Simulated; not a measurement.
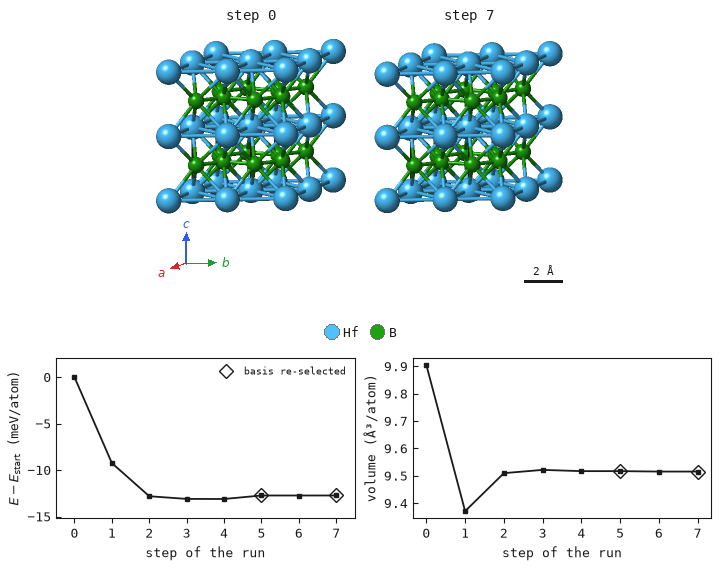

First and last geometry of a relaxation of a crystal of HfB2 (set up in P6/mmm), with the history of the run. The picture is a ball-and-stick view of the cell of the calculation, repeated 2 × 2 × 2 with one cell outlined, seen slightly off an axis.

The run lets cell and atoms move.

Level of theory: Kohn-Sham DFT of a periodic cell, PBEsol with D3(BJ), built-in PAW.

The input:
```yaml
crystal:
  lattice:
    - [3.14, 0.0, 0.0]
    - [-1.57, 2.7193197679, 0.0]
    - [0.0, 0.0, 3.48]
  atoms:
    - { symbol: Hf, position: [0.0, 0.0, 0.0] }
    - { symbol: B, position: [0.6666666667, 0.3333333333, 0.5] }
    - { symbol: B, position: [0.3333333333, 0.6666666667, 0.5] }
hamiltonian:
  xc: pbesol
  pseudopotentials: { kind: paw }
  dispersion: d3bj
kpoints:
  mp_grid: { grid: [10, 10, 8] }
scf:
  occupations: { method: fermi_dirac, width: 0.05 }
output:
  forces: true
  stress: true
relax:
  f_tol: 0.01
  max_steps: 40
  cell: { stress_tol: 0.05 }
```

Command:
```bash
dft run input.yaml --threads 2 --pin off --max-ram 5632MiB --backend cpu --events-out ev --progress --plain --runs-dir out
```

Read the history and describe the run.

Answer. It converged. Over 5 accepted moves (7 points after the start) the energy falls by 12.7 meV per atom. All forces vanish by symmetry, so only the cell relaxes. The pressure goes from −10.02 to 0.00 GPa. The SCF was repeated twice at an unchanged geometry on a basis and grid sized afresh for the cell, which shifted the energy by 0.4 meV per atom at most. The atoms keep their places relative to the cell (all moves are under 0.005 Å). The volume changes by −3.9 %, with a = b 3.140 → 3.105 Å (−1.1 %), c 3.480 → 3.420 Å (−1.7 %). Near-neighbour distances that change, for instance: Hf–Hf 3.480 → 3.420 Å, B–Hf 2.513 → 2.477 Å, Hf–Hf 3.140 → 3.105 Å, B–B 1.813 → 1.793 Å. The space group stays P6/mmm (No. 191).

The PBEsol+D3(BJ) cell relaxation behind this (3 atoms in its input) took 4.6 s of wall time on 2 threads of AMD EPYC 9R14 (Zen 4), with a peak memory of 0.39 GiB. The host was shared with other jobs. The program was a development build.
